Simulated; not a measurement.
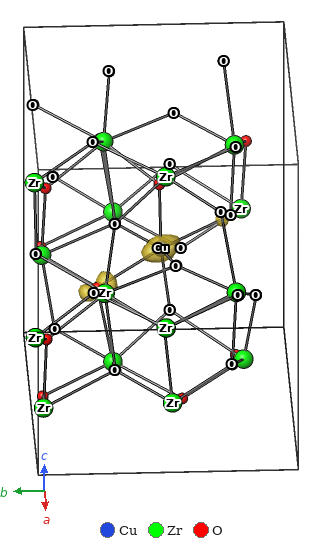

Cu on a zirconium site in ZrO2 (48-site supercell, relaxed). Spin density (up less down): yellow surfaces at +0.3, none at −0.3 e/Å³, in the supercell (defect at the centre) seen at an oblique angle.

Host space group P4_2/nmc; k mesh 2×2×1, Gaussian smearing of 0.05 eV; spin-polarised. The Cu atom has relaxed 0.4 Å away from where it was put; distances are from its end position. Periodic copies of the defect are only 7.3 Å apart, so its states may overlap. The defect started at one place with small seeded moments; other sites and spin states weren't tried.

Method: DFT PBE, scalar-relativistic, plane waves, PAW.

In a PAW calculation such maps are meaningful between the atoms, not at the nuclei.

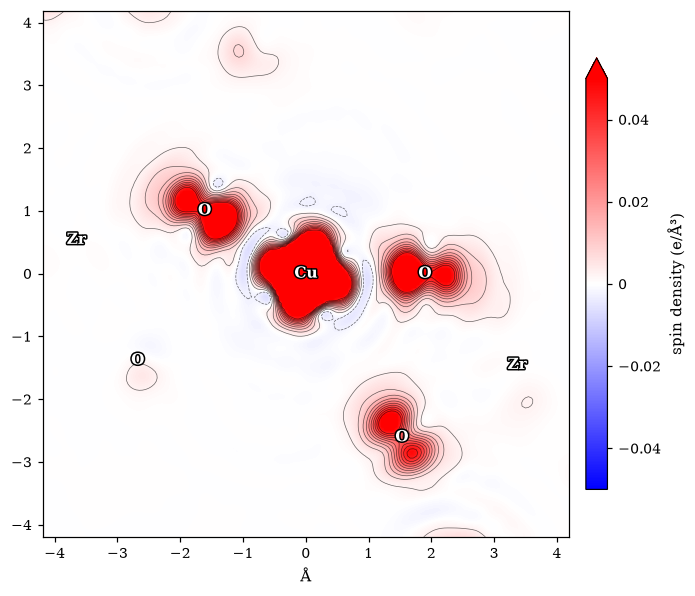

Also shown: a map on a plane through the defect site (centre) and two of its neighbours; periodic copies of the defect may show near the edges.

What does the spin density show?

The supercell carries 1.0 μB.
The unpaired spin is localised: about 90 % of it stands above the even share that like atoms far from the site hold, and about 45 % lies on the five atoms within 2.0 Å of the site, out of 48. The largest shares are on the Cu atom at the site (35 %), one O atom 2.2 Å from the site (30 %), one O atom 2.3 Å from the site (15 %) and one O atom 1.9 Å from the site (under 10 %).
Shares are sums over atomic cells sized by the Bader volumes, so neighbours' cells catch the tails of the central atom's orbitals, and their own moments can be near zero or opposite.

Run times: 93 s (neutral defect) and 2.9 s (perfect supercell), on 4 threads of Intel(R) Xeon(R) 6975P-C (Granite Rapids) (shared host).
